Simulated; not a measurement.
## Electronic structure of ZrCl$_{4}$ in real space

```cif
data_structure
_symmetry_space_group_name_H-M 'P 1'
_symmetry_Int_Tables_number 1
_cell_length_a 6.9395
_cell_length_b 8.1585
_cell_length_c 6.3602
_cell_angle_alpha 90.000
_cell_angle_beta 107.668
_cell_angle_gamma 90.000
_cell_volume 343.11
loop_
_atom_site_label
_atom_site_type_symbol
_atom_site_fract_x
_atom_site_fract_y
_atom_site_fract_z
_atom_site_occupancy
Zr1 Zr 0.00000 0.15172 0.25000 1
Zr2 Zr 0.00000 0.84828 0.75000 1
Cl1 Cl 0.20692 0.09769 0.99451 1
Cl2 Cl 0.79308 0.09769 0.50549 1
Cl3 Cl 0.79308 0.90231 0.00549 1
Cl4 Cl 0.20692 0.90231 0.49451 1
Cl5 Cl 0.76409 0.33537 0.03480 1
Cl6 Cl 0.23591 0.33537 0.46520 1
Cl7 Cl 0.23591 0.66463 0.96520 1
Cl8 Cl 0.76409 0.66463 0.53480 1
```

Space group P2/c; a structure generated by program, which may or may not match a known phase; not relaxed (largest force 0.5 eV/Å); computed pressure about −3 GPa in this cell.

These are results of an electronic-structure code, DFT LDA, scalar-relativistic, plane waves, PAW, not measurements.

Core electrons are frozen (PAW), and the valence fields are smoothed inside the atomic spheres.

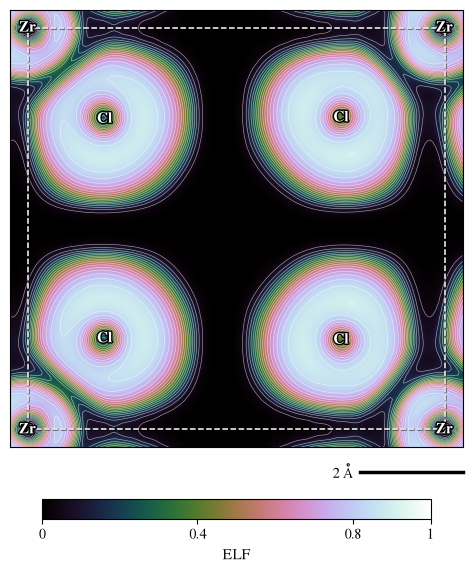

Figure 1. Electron localisation function on the (101̄) plane of the conventional cell.

Question: What does the map show?

Answer: Atoms in the plane: Zr and Cl. Zr–Cl (2.33 Å): the ELF peaks at about 0.85 in the valence shell of Cl, 0.7 Å from its nucleus, and is about 0.35 at the midpoint. Zr–Cl (2.70 Å): the ELF peaks at about 0.85 in the valence shell of Cl, 0.8 Å from its nucleus, and is about 0.30 at the midpoint: no localised pair shows between them. The features right at Zr lie inside the PAW spheres, where the map follows smoothed inner orbitals and isn't to be read closely.

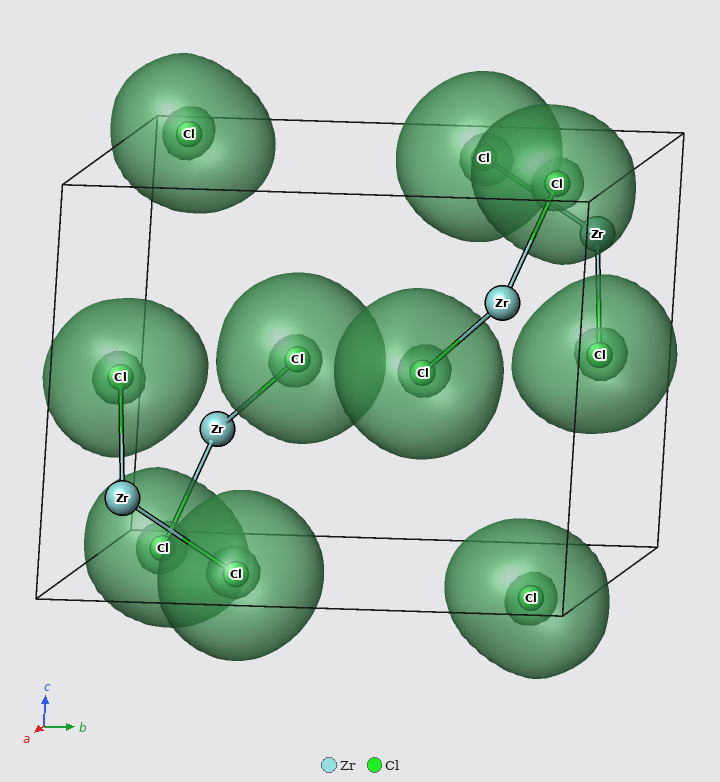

Figure 2. Isosurface of the ELF at 0.7 (green), seen slightly off an axis. Core shells and regions of very low density are left out. Sticks mark near contacts.

Question: Identify the bonds, lone pairs and shells in this picture.

Answer: The ELF exceeds this value in eight regions wrapped around Cl (the valence shell of each), counted in one cell of 10 atoms. Any copies at cell faces, edges or corners count once.


 Zr–Cl (2.51 Å): the ELF peaks at about 0.85 in the valence shell of Cl, 0.8 Å from its nucleus, and is about 0.35 at the midpoint.

Question: Does the calculation give a band gap?

Answer: It is gapped, with a Kohn–Sham gap of 3.6 eV on the k-point mesh, an upper bound to the gap of this method.

Question: How much charge does the calculation move between the atoms?

Answer: Electrons move from Zr towards Cl. Bader charges: Zr +2.25 and Cl −0.61 to −0.51 e.

Cost: the LDA single point behind this (10 atoms in its input) took 8 min (wall time) on one thread of AMD EPYC (Zen 3), with a peak memory of 1.7 GiB. The command was `dft run input.yaml --threads 1 --pin off --max-ram 2560MiB --backend cpu --events-out ev --progress --plain --runs-dir out`. The host was shared, and the program was a development build.
